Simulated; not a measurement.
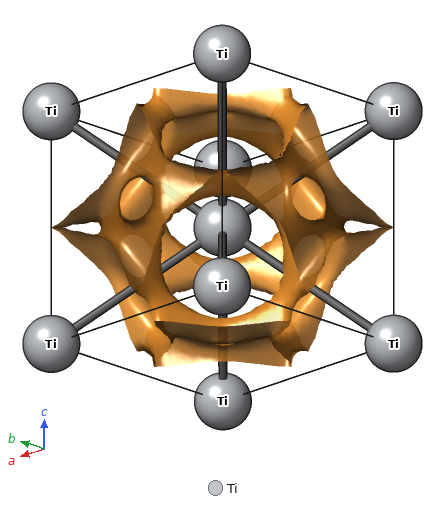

The picture shows: Ti. Isosurface of the electron localisation function at 0.55 (orange), seen at an oblique angle. Only the valence region is drawn (cores and ρ < 0.01 e/Å³ removed). Sticks mark near contacts.

Space group I4/mmm; changed on purpose from its base cell (strain +0.0200 x Voigt [1, 0, 0, 0, 0, 0], atoms carried along); computed pressure about −5 GPa in this cell; computed without spin polarisation.

Computed with an electronic-structure code, DFT r2SCAN, scalar-relativistic, plane waves, PAW.

Core electrons are frozen (PAW), and the valence fields are smoothed inside the atomic spheres.

> Where are the electrons localised?

The surface consists of one network that runs through the whole crystal, counted in one cell of 2 atoms. Any copies at cell faces, edges or corners count once. There are no localised bonds or lone pairs at this value.

Values along some short contacts:
Ti–Ti (2.86 Å): the ELF is about 0.15 at the midpoint; no shared electron pair shows on this line.

> Metal or insulator at this level of theory?

It is metallic or semimetallic at this level of theory: no gap opens.

Timing: the r2SCAN single point behind this needed 21 s of wall time on one thread of Intel Xeon Platinum 8259CL (Skylake/Cascade Lake), with a peak memory of 0.54 GiB. Command: `dft run input.yaml --threads 1 --pin off --max-ram 2560MiB --backend cpu --events-out ev --progress --plain --runs-dir out`. The host was shared, and the program was a development build.
